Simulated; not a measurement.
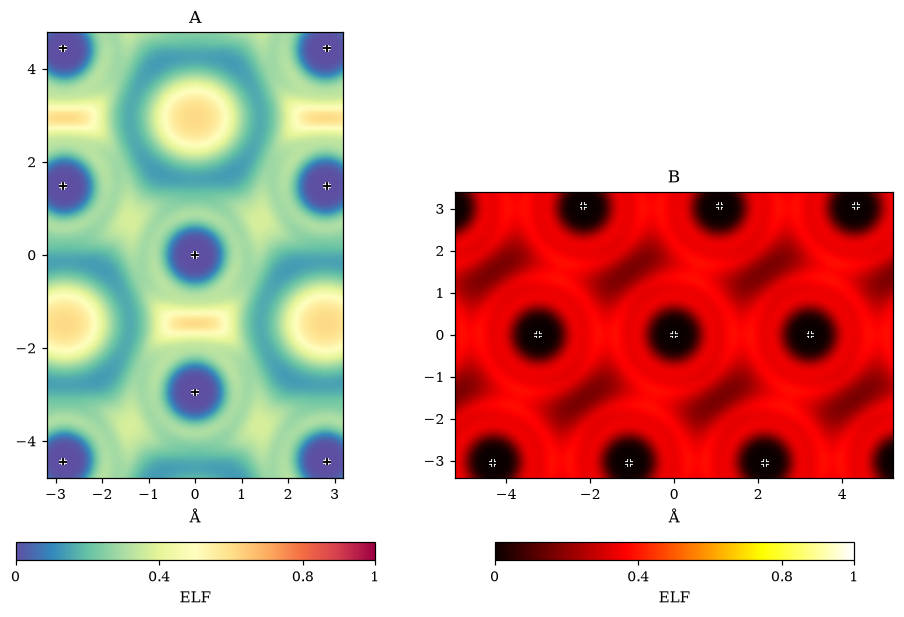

The electron localisation function of 2 systems, each on a plane through atoms (crosses mark nuclei in the plane).

These are results of DFT PBEsol, scalar-relativistic, plane waves, PAW, not measurements.

System 1: CoSn₂, the (11̄0) plane of the conventional cell. Space group I4/mcm; changed on purpose from its base cell (strain +0.000 along x and y, +0.050 along z, atoms carried along); computed pressure about −5 GPa in this cell; computed without spin polarisation.

```
CELL_PARAMETERS angstrom
6.27957 0.00000 0.00000
0.00000 6.27957 0.00000
0.00000 0.00000 5.66739
ATOMIC_POSITIONS crystal
Co 0.00000 0.00000 0.25000
Co 0.50000 0.50000 0.75000
Co 0.00000 0.00000 0.75000
Co 0.50000 0.50000 0.25000
Sn 0.16633 0.66633 0.00000
Sn 0.66633 0.16633 0.50000
Sn 0.33367 0.16633 0.00000
Sn 0.83367 0.66633 0.50000
Sn 0.83367 0.33367 0.00000
Sn 0.33367 0.83367 0.50000
Sn 0.16633 0.33367 0.50000
Sn 0.66633 0.83367 0.00000
```

System 2: Sn, the (011̄) plane of the calculation cell. Space group Im-3m; a cell that goes back to a database of computed crystals (as listed there, or changed since), not necessarily the ambient phase.

### Match each panel to its system.

Panel A is system 1, CoSn₂: the plane holds Sn. Sn–Sn (2.95 Å): the ELF peaks at about 0.60 between the atoms. Panel B is system 2, Sn: the plane holds Sn. Sn–Sn (3.24 Å): the ELF is about 0.35 at the midpoint.

Timing: of two timed runs behind this (PBEsol single point; inputs of 2 to 6 atoms), the shorter took 10 s of wall time and the longer 48 s, on 1 to 2 threads of Arm Neoverse V1 or Arm Neoverse V2. Launch command of the longer: `dft run input.yaml --threads 2 --pin off --max-ram 5120MiB --backend cpu --events-out ev --progress --plain --runs-dir out`. The hosts were shared, and the program was a development build.
